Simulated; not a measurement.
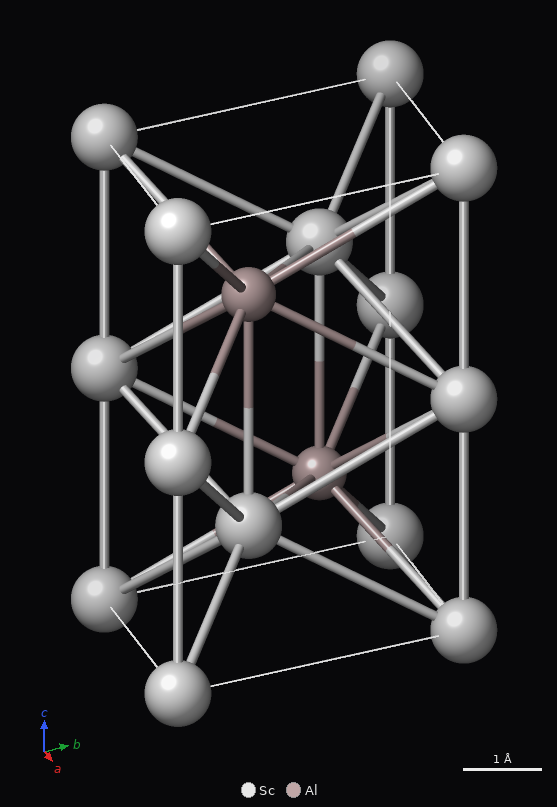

Figure: ball-and-stick view slightly off an axis. Atoms at the boundary of the conventional unit cell (the box) are drawn once for each face, edge or corner they touch.

Sc2Al, Ni₂In type, space group P6_3/mmc (No. 194), a = 4.899 Å, b = 4.899 Å, c = 6.160 Å, α = 90.00°, β = 90.00°, γ = 120.00°. It derives from a structure listed in the Materials Project. Earlier steps of the study may have refined or changed the cell and positions. It went into a calculation with the program.

This one geometry was computed with an electronic-structure code (DFT, plane waves, PAW) at three levels of theory: PBEsol, r2SCAN and PBE.

**Which level gives the highest pressure at this volume, and what does that say about its equilibrium volume?**

Highest: r2SCAN (-0.3 GPa) and PBE (0.0 GPa), which points to the largest equilibrium volume. Lowest, with the smallest volume: PBEsol (-2.2 GPa). Levels within 0.5 GPa of each other can't be told apart.

**How does the band gap change with the level of theory?**

All levels give a metal.

**Collect the results in a table.**

| level | cutoff (eV) | k-mesh of the run's cell | gap (eV) | pressure (GPa) |
| --- | --- | --- | --- | --- |
| PBEsol | 420 | 12×12×6 | metal | -2.2 |
| r2SCAN | 500 | 12×12×6 | metal | -0.3 |
| PBE | 420 | 12×12×6 | metal | 0.0 |

Gaps are taken on the k-mesh or band path of each run.

Wall-clock times with 6 atoms in the input: PBE single point, 70 s; PBEsol single point, 71 s; r2SCAN single point, 92 s. They ran on one thread of Intel Xeon 6975P-C (Granite Rapids). Launch command: `dft run input.yaml --threads 1 --pin off --max-ram 2560MiB --backend cpu --events-out ev --progress --plain --runs-dir out`. The times give a sense of scale, and aren't a controlled comparison. The hosts were shared, and the program was a development build.
